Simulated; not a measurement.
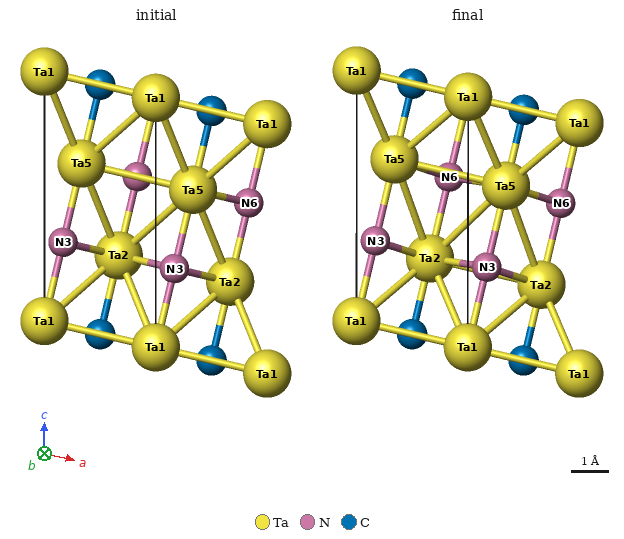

The structure of crystalline Ta$_{3}$CN$_{2}$ (set up in I4/mmm) before (left) and after (right) a relaxation, at one scale.

The picture is a ball-and-stick view of the cell of the calculation, repeated 2 × 1 × 1 with one cell outlined, seen along the b axis.

Case: superlattice of 1 and 2 planes along [0 0 1].

Method: DFT PBE, scalar-relativistic, plane waves, PAW. (plane-wave cutoff 420 eV; k-point mesh 12 × 12 × 12; occupations gaussian; smearing width 0.1 eV; no spin polarisation; cell and atoms relaxed; force threshold 0.01 eV/Å; at most 45 steps)

**Summarise the run.**

The largest moves relative to the cell, 0.095 Å, are those of Ta atoms. By element the largest moves are Ta 0.095 Å, N 0.031 Å. C stays in place. The volume changes by +0.4 %, with a = b unchanged at 3.137 Å, c 7.015 → 7.043 Å (+0.4 %). Among the contacts that change: Ta–Ta 3.137 → 3.282 Å, C–Ta 2.218 → 2.133 Å, N–Ta 2.218 → 2.292 Å, Ta–Ta 3.137 → 3.077 Å. Bond angles that change, for instance: Ta–N–Ta 180.0° → 173.5°, Ta–N–Ta 90.0° → 93.3°, Ta–N–Ta 90.0° → 86.7°. The space group stays I4/mmm (No. 139). After 4 accepted moves (6 points after the start) the energy has fallen by 52.5 meV per cell of the calculation. Largest force component: 0.66 eV/Å at the start, 0.0012 eV/Å at the end. The pressure goes from 0.03 to 0.03 GPa. The line search rejected the trial step at point 3 of the run, counted from 0. At 1 point the geometry stayed and the basis and grid were re-selected for the new cell (energy shift of 0.8 meV per cell of the calculation at most each time). The run took 93 s on 2 threads of Arm Neoverse V1, on a shared host, peak memory 0.56 GiB.
